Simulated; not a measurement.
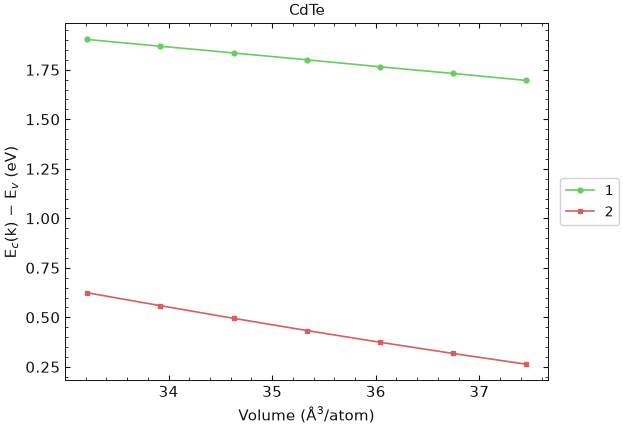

Lowest conduction level at each named k point, counted from the valence-band top at Γ. The curves are numbered.

System: wurtzite CdTe, space group P6_3mc (No. 186), 4 atoms in the cell. The cell is scaled at fixed shape and fractional positions. At 35.33 Å³/atom, a = 4.633 Å, c = 7.602 Å (hexagonal axes). Method: LDA, all-electron LAPW, no spin polarisation, no spin-orbit coupling, 7×7×4 k mesh, Fermi-Dirac smearing of 0.05 eV.

Which curve belongs to which k point: A and Γ?

1 is A; 2 is Γ. Γ falls by 0.36 eV and A falls by 0.20 eV.

Which of these conduction levels is lowest, and does that change?

The lowest is the one at Γ, over the whole range, so among these points the gap stays direct.

LDA, GGA and most meta-GGA functionals understate gaps. The usual form of CdTe is zincblende. Spin-orbit coupling is left out, which matters for Te.

Run times: 7 timed runs behind this (LDA single point; inputs of 4 atoms) took 32 to 33 s of wall time each (median 32 s), on 2 threads of Arm Neoverse V1. The hosts were shared with other jobs. The program was a development build.
